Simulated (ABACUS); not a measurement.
# A series of single points on C

System: C (C2/m, 2 atoms in the cell).
Method: Kohn-Sham DFT of a periodic cell, PBE, PseudoDojo NC SR 0.4.1 PBE standard, no spin polarisation (ABACUS 3.10.1).

The 7 runs differ only in the geometry, by an even scaling of the cell at fixed fractional positions. The structure derives from a Materials Project entry.

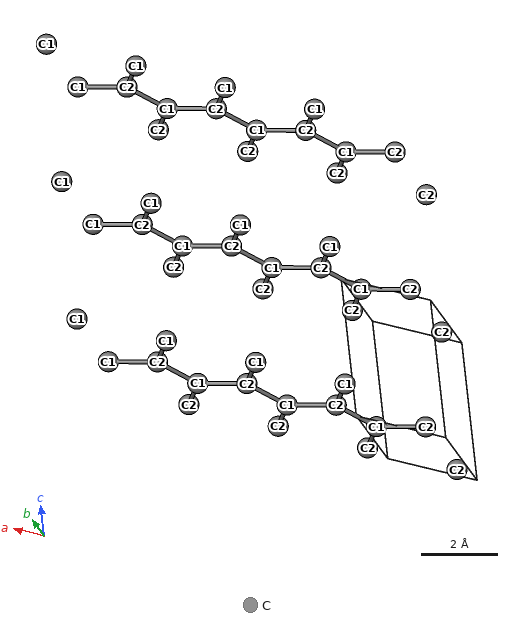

Figure 1. The structure of run 4 (ball-and-stick view of the reduced cell, repeated 4 × 2 × 2, seen at an oblique angle; atoms are numbered from 1 in the order of the input).

## Input file of run 4
```
INPUT_PARAMETERS
suffix              C
calculation         scf
basis_type          pw
pseudo_dir          ./
symmetry            1
dft_functional      pbe
ecutwfc             82
pseudo_rcut         10
nspin               1
nbands              8
ks_solver           dav
smearing_method     fd
smearing_sigma      0.00367493
scf_thr             1e-08
scf_nmax            100
mixing_type         broyden
mixing_beta         0.7
cal_force           1
cal_stress          1
kpar                4
```

## File STRU of run 4
```
ATOMIC_SPECIES
C 12.0110 C.upf

LATTICE_CONSTANT
1.8897261246

LATTICE_VECTORS
2.1273203072 -1.2282824400 0.0000000000
2.1273203072 1.2282824400 0.0000000000
-1.3790696309 0.0000000000 3.5028300786

ATOMIC_POSITIONS
Direct

C
0.0
2
0.1666444700 0.1666444700 0.9999069600 1 1 1
0.8333555300 0.8333555300 0.0000930400 1 1 1
```

## File KPT of run 4
```
K_POINTS
0
Gamma
13 13 8 0 0 0
```

Command:
```bash
OMP_NUM_THREADS=1 mpirun -np 4 abacus > log
```

Lattice vectors (Å) and fractional positions of run 4:
```
   2.127320   -1.228282    0.000000
   2.127320    1.228282    0.000000
  -1.379070    0.000000    3.502830
C   0.166644  0.166644  0.999907
C   0.833356  0.833356  0.000093
```

Run 6 differs from it as follows:
```diff
-2.1273203072 -1.2282824400 0.0000000000
-2.1273203072 1.2282824400 0.0000000000
--1.3790696309 0.0000000000 3.5028300786
+2.1553145742 -1.2444459046 0.0000000000
+2.1553145742 1.2444459046 0.0000000000
+-1.3972173651 0.0000000000 3.5489252341
```

## Results, with one run withheld

| run | volume per atom (Å³) | free energy per atom, from the lowest run given (meV) | pressure (GPa) | gap on the mesh (eV) |
| --- | --- | --- | --- | --- |
| 1 | 8.604 | 45.17 | 22.58 | 0.95 |
| 2 | 8.787 | 23.20 | 15.67 | 0.95 |
| 3 | 8.970 | 8.77 | 9.36 | 0.94 |
| 4 | 9.153 | 1.24 | 3.60 | 0.93 |
| 5 | 9.336 | 0.00 | −1.66 | 0.93 |
| 6 | 9.519 | ? | ? | ? |
| 7 | 9.702 | 14.29 | −10.86 | 0.91 |

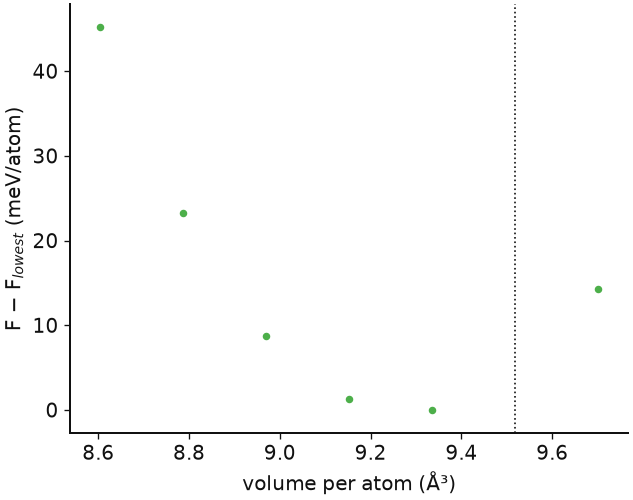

Figure 2. Free energy per atom of the runs given; the dotted line marks run 6.

What should run 6 give?

A cubic polynomial in V^(−2/3) (the Birch–Murnaghan form), fitted to the 6 runs given, misses them by under 0.01 meV per atom. With x = V^(−2/3) − 0.22976 Å⁻², it reads F = 3.4553 + 2217.3 x + 3.3009e+05 x² − 3.2317e+05 x³ (meV per atom). At run 6 it gives 4.52 meV per atom, and the run itself gives 4.52. The slope of the fit gives a pressure −dF/dV of −6.32 GPa there, and the run prints −6.47 GPa. The two needn't agree exactly: the fit is approximate, and the printed stress carries an error of its own. The fit has its minimum at 9.282 Å³ per atom, where V d²F/dV² gives 262 GPa. Cell shape and fractional positions are held, so this is the stiffness under even scaling; the relaxed bulk modulus wasn't computed. The gap on the mesh goes, without turning, from 0.95 eV in run 1 to 0.91 eV in run 7; run 6 has 0.92 eV. These are gaps of this functional on this mesh, which can miss the band edges; they aren't the measured gap.

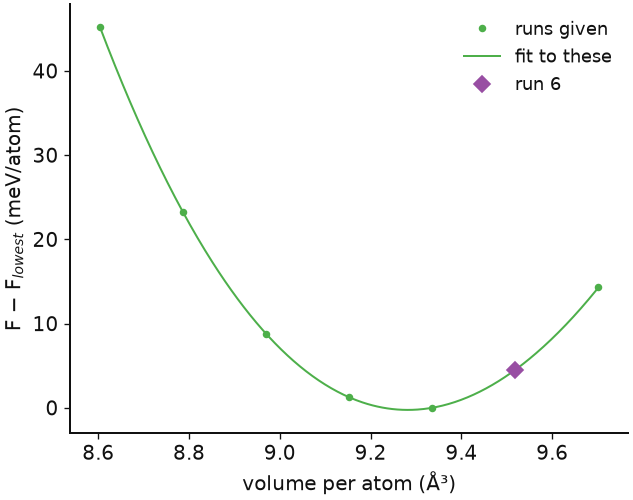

Figure 3. The fit and the withheld run.

## Some lines of the output (run 6)
```
[...]
                          Volume (Bohr^3) = 128.472
                             Volume (A^3) = 19.0376
 E_Fermi        0.3477710914         4.7316684425
 E_Fermi        0.4430677533         6.0282460454
 E_Fermi        0.4591229917         6.2466887702
 E_Fermi        0.4588848049         6.2434480728
 E_Fermi        0.4598304247         6.2563138891
 E_KS(sigma->0) -24.0943709471       -327.8207346058
 E_Fermi        0.4598608113         6.2567273206
 final etot is -327.82073525 eV
 EFERMI = 6.2567273206 eV
 TOTAL-PRESSURE: -64.654409 KBAR
 !FINAL_ETOT_IS -327.8207352484890293 eV
```

Time and hardware: 7 timed runs behind this (PBE equation of state; inputs of 2 atoms) took 12 s of wall time each, on 4 MPI ranks of Intel Xeon Platinum 8488C (Sapphire Rapids). The hosts were shared with other jobs.
